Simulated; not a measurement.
Read the following structure.

```yaml
crystal:
  lattice:
    - [5.19332, 0.00000, 0.00000]
    - [0.00000, 5.19332, 0.00000]
    - [0.00000, 0.00000, 5.19332]
  atoms:
    - { symbol: La, position: [0.00000, 0.00000, 0.00000] }
    - { symbol: N, position: [0.50000, 0.00000, 0.00000] }
    - { symbol: La, position: [0.00000, 0.50000, 0.50000] }
    - { symbol: N, position: [0.50000, 0.50000, 0.50000] }
    - { symbol: La, position: [0.50000, 0.00000, 0.50000] }
    - { symbol: N, position: [0.00000, 0.00000, 0.50000] }
    - { symbol: La, position: [0.50000, 0.50000, 0.00000] }
    - { symbol: N, position: [0.00000, 0.50000, 0.00000] }
```

### Characterise the structure given above.

It has the composition LaN. Its lattice is face-centred cubic, its space group Fm-3m (No. 225). Among the common structure types it is rock salt (NaCl type). It has 8 atoms to the cell (4 La, 4 N). The La atoms are each bonded to six N in an octahedral arrangement at 2.60 Å. N is coordinated by six La in an octahedral arrangement at 2.60 Å. The bonds build a three-dimensional framework.

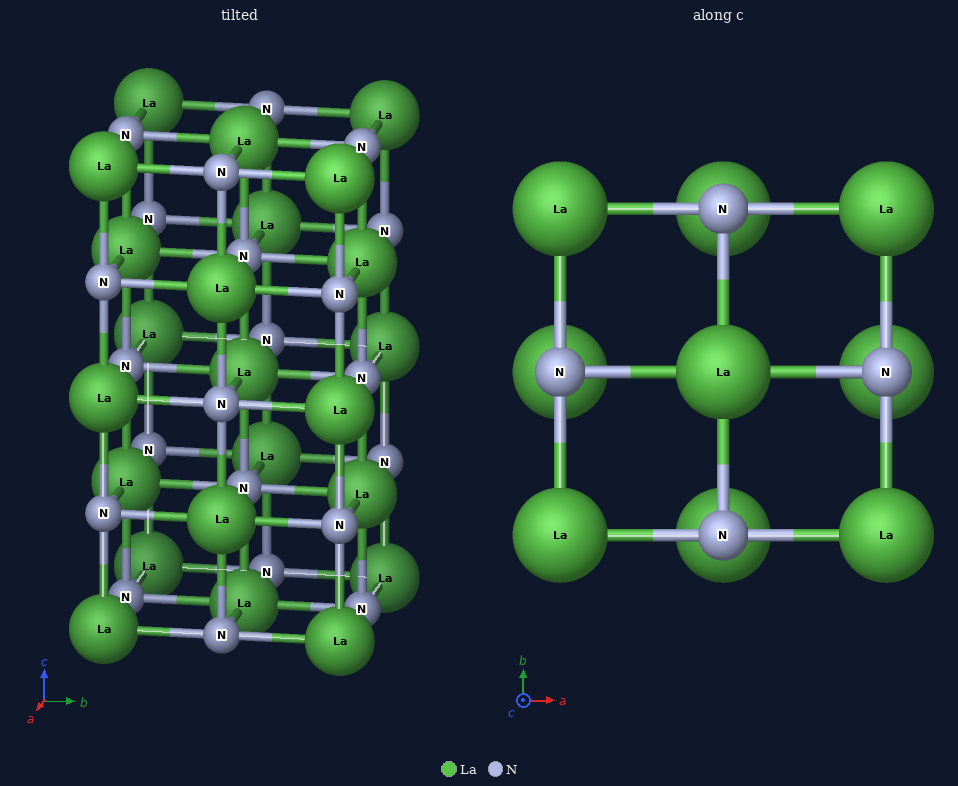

Ball-and-stick representation of a periodic structure, projected slightly off an axis and along the c axis. One conventional unit cell is drawn solid; the view covers 1×1×2 cells. Colours: lanthanum green, nitrogen light blue.

The cell started as a structure listed in the Materials Project. The cell was then strained or its atoms displaced on purpose. It went into a calculation with the program.

At this level of theory the cell isn't at rest (compressed, at 9 GPa), so its distances can differ from those at equilibrium, the more so the softer the solid.

Run time: the run behind this (2 atoms in its input) took 17 s (wall time) on one thread (processor not recorded). Launch command: `dft run input.yaml --threads 1 --pin off --max-ram 2048MiB --backend cpu --events-out ev --progress --plain --runs-dir out`. The program was a development build.
